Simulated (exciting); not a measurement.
## A series of single points on Cu

System: Cu (1 atom in the cell).
Method: Kohn-Sham DFT of a periodic cell, PBE, all-electron LAPW+lo, shipped species files, no spin polarisation (exciting sodium).

The 7 runs differ only in the geometry, by an even scaling of the cell at fixed fractional positions. The structure derives from an entry of the Crystallography Open Database.

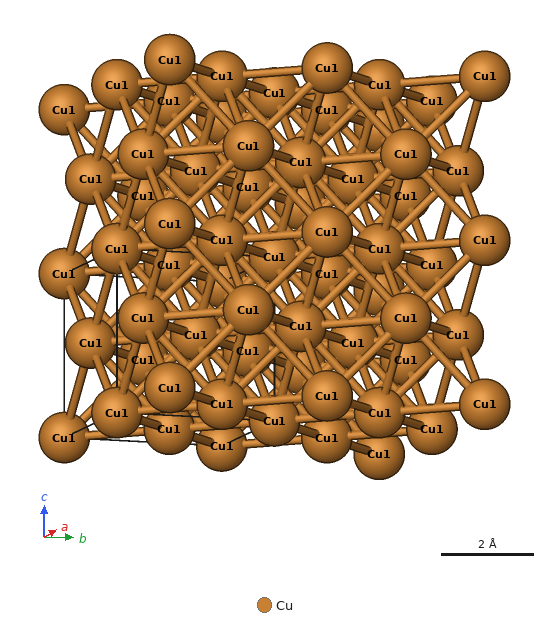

Figure 1. The structure of run 4 (ball-and-stick view of the cell 4 times as large as that of the calculation, set on its symmetry axes, repeated 2 × 2 × 2, seen at an oblique angle; atoms are numbered from 1 in the order of the input).

### Input of run 4
```
<input>
  <title>Cu</title>
  <structure speciespath="./" tshift="false">
    <crystal scale="1">
      <basevect>0.000000000000 3.415679970261 3.415679970261</basevect>
      <basevect>3.415679970261 0.000000000000 3.415679970261</basevect>
      <basevect>3.415679970261 3.415679970261 0.000000000000</basevect>
    </crystal>
    <species speciesfile="Cu.xml" rmt="2">
      <atom coord="0.000000000000 0.000000000000 0.000000000000"/>
    </species>
  </structure>
  <groundstate do="fromscratch" ngridk="13 13 13" rgkmax="8" gmaxvr="14" lmaxapw="10" lmaxmat="10" lmaxvr="8" xctype="GGA_PBE" stype="Fermi Dirac" swidth="0.00183747" nempty="12" ValenceRelativity="iora*" epsengy="1e-06" epspot="1e-06" maxscl="80" tforce="true" outputlevel="normal"/>
  <properties>
    <chargedensityplot>
      <plot3d>
        <box grid="13 13 13">
          <origin coord="0 0 0"/>
          <point coord="1 0 0"/>
          <point coord="0 1 0"/>
          <point coord="0 0 1"/>
        </box>
      </plot3d>
    </chargedensityplot>
    <elfplot>
      <plot3d>
        <box grid="13 13 13">
          <origin coord="0 0 0"/>
          <point coord="1 0 0"/>
          <point coord="0 1 0"/>
          <point coord="0 0 1"/>
        </box>
      </plot3d>
    </elfplot>
    <exccplot>
      <plot3d>
        <box grid="13 13 13">
          <origin coord="0 0 0"/>
          <point coord="1 0 0"/>
          <point coord="0 1 0"/>
          <point coord="0 0 1"/>
        </box>
      </plot3d>
    </exccplot>
  </properties>
</input>
```

Command:
```bash
OMP_NUM_THREADS=1 exciting_smp
```

Lattice vectors (Å) and fractional positions of run 4:
```
   0.000000    1.807500    1.807500
   1.807500    0.000000    1.807500
   1.807500    1.807500    0.000000
Cu  0.000000  0.000000  0.000000
```

Run 3 has the same physical settings and fractional positions; its lattice vectors (Å) are:
```
   0.000000    1.795369    1.795369
   1.795369    0.000000    1.795369
   1.795369    1.795369    0.000000
```

### Results, with one run withheld

```tsv
run	volume per atom (Å³)	free energy per atom, from the lowest run given (meV)
1	11.102	26.75
2	11.338	12.37
3	11.574	?
4	11.810	0.00
5	12.047	0.82
6	12.283	4.77
7	12.519	12.03
```

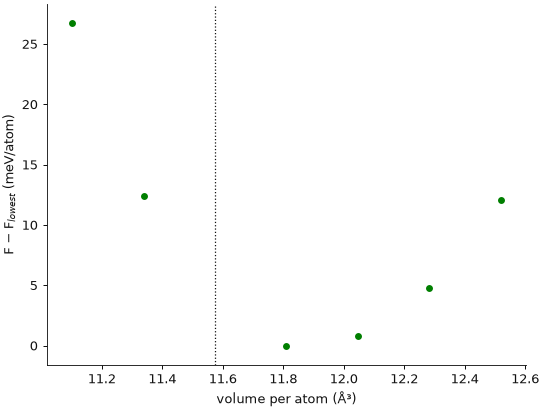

Figure 2. Free energy per atom of the runs given; the dotted line marks run 3.

What should run 3 give?

A cubic polynomial in V^(−2/3) (the Birch–Murnaghan form), fitted to the 6 runs given, misses them by at most 0.14 meV per atom. With x = V^(−2/3) − 0.19259 Å⁻², it reads F = −0.016258 + 402.53 x + 3.1341e+05 x² + 2.6893e+06 x³ (meV per atom). At run 3 it gives 3.74 meV per atom, and the run itself gives 4.64. The fit has its minimum at 11.892 Å³ per atom, where V d²F/dV² gives 136 GPa: the bulk modulus at this level, since symmetry fixes the shape and the positions.

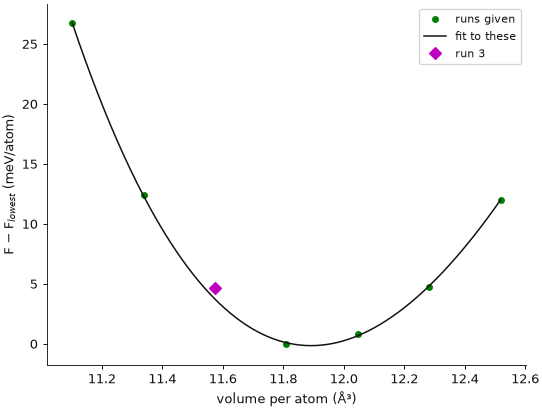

Figure 3. The fit and the withheld run.

### Some lines of the output (run 3)
```
[...]
 DOS at Fermi energy (states/Ha/cell)       :         8.75000018
 Absolute change in total energy   (target) :  0.169283E-03  ( 0.100000E-05)
 Total energy                               :     -1655.02891869
 Fermi energy                               :         0.30299465
 DOS at Fermi energy (states/Ha/cell)       :         8.75002696
 Absolute change in total energy   (target) :  0.261383E-04  ( 0.100000E-05)
 Total energy                               :     -1655.02891754
 DOS at Fermi energy (states/Ha/cell)       :         8.75002587
 Absolute change in total energy   (target) :  0.115458E-05  ( 0.100000E-05)
 Total energy                               :     -1655.02891756
 DOS at Fermi energy (states/Ha/cell)       :         8.75002595
 Absolute change in total energy   (target) :  0.252683E-07  ( 0.100000E-05)
 DOS at Fermi energy (states/Ha/cell)       :         8.75002596
 Absolute change in total energy   (target) :  0.141540E-08  ( 0.100000E-05)
```

Wall time of the runs: PBE equation of state (6 runs), 30 to 33 s each; PBE single point, 55 s. They ran on one thread of Arm Neoverse N1. This isn't a like-for-like benchmark. The hosts were shared with other jobs.
